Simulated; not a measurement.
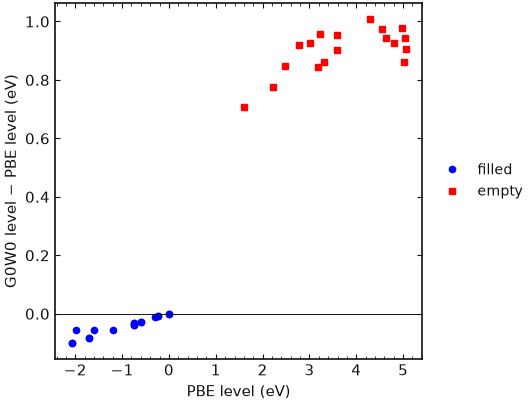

Change of each level from PBE to G0W0 against its PBE energy, both sets counted from their own valence top.

System: zincblende AlP, space group F-43m (No. 216), 2 atoms in the primitive cell, relaxed with r2SCAN; cubic a = 5.479 Å. Starting point: PBE, built-in PAW set, no spin polarisation, no spin-orbit coupling, 6×6×6 k mesh, 420 eV cutoff, fixed occupations. Many-body step: G0W0 with empty bands 122, screening cutoff 120 eV and frequency treatment contour deformation.

What does G0W0 do to the gap?

Answer. Over the k points that were corrected, the smallest gap goes from 1.60 eV in PBE (Γ to X) to 2.31 eV in G0W0 (Γ to X), a change of +0.71 eV (+44 %).

Is the correction a rigid shift of the empty levels?

Answer. Counted from the valence top, the lowest empty level moves by +0.96 eV at Γ, +0.92 eV at L and +0.71 eV at X; over the 9 points that were corrected the shifts run from +0.71 to +1.01 eV: a spread of 0.30 eV on a mean of 0.89 eV, so one scissor shift describes this level only roughly. The top filled level also moves against the valence top, by −0.10 eV at X.

What are the quasiparticle weights at the band edges?

Answer. The quasiparticle weight (renormalisation factor) lies between 0.74 and 0.79 for the top filled and first empty levels.

```
k point  PBE direct gap (eV)  G0W0 direct gap (eV)
      Γ                 3.22                  4.18
      L                 3.53                  4.49
      X                 3.68                  4.48
```

The k mesh is thin for GW. Bands, cutoffs and mesh are finite, so these values aren't at the basis limit.

Cost: the run behind this (2 atoms in its input) needed 9.3 s on one NVIDIA H100 GPU, with 4 threads of AMD EPYC 7R13 (Zen 3). The host was shared, and the program was a development build.
